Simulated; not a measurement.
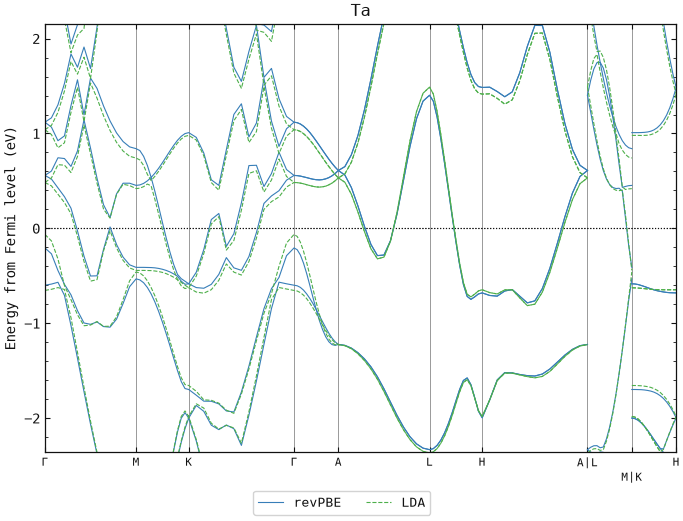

Band structures of hcp Ta, space group P6_3/mmc, 2 atoms in the cell (a = 2.900 Å, c = 5.166 Å (hexagonal axes)), by two methods on the same cell. Each is counted from its own Fermi level.

Question: What changes from one method to the other?

Answer: Both give a metal. Levels within 1 eV of the Fermi level differ by 0.05 eV on average and by 0.14 eV at most (at Γ).

Settings. revPBE: built-in PAW, no spin polarisation, no spin-orbit coupling, 6×6×3 k mesh, 420 eV cutoff, Fermi-Dirac smearing of 0.05 eV. LDA: built-in PAW, no spin polarisation, no spin-orbit coupling, 6×6×3 k mesh, 420 eV cutoff, Fermi-Dirac smearing of 0.05 eV.

The cell is at −12 GPa in LDA and 1 GPa in revPBE. The k mesh is coarse, so the values aren't converged. Spin-orbit coupling is left out, which matters for Ta. The PAW data sets were made with another functional. This isn't the form of Ta at room conditions, which is bcc.

Wall time of the runs with 2 atoms in the input: LDA band structure, 1.9 s; revPBE band structure, 2.5 s. They ran on 2 threads of Arm Neoverse V1. Each time covers all that its run computed. The hosts were shared, and the program was a development build.
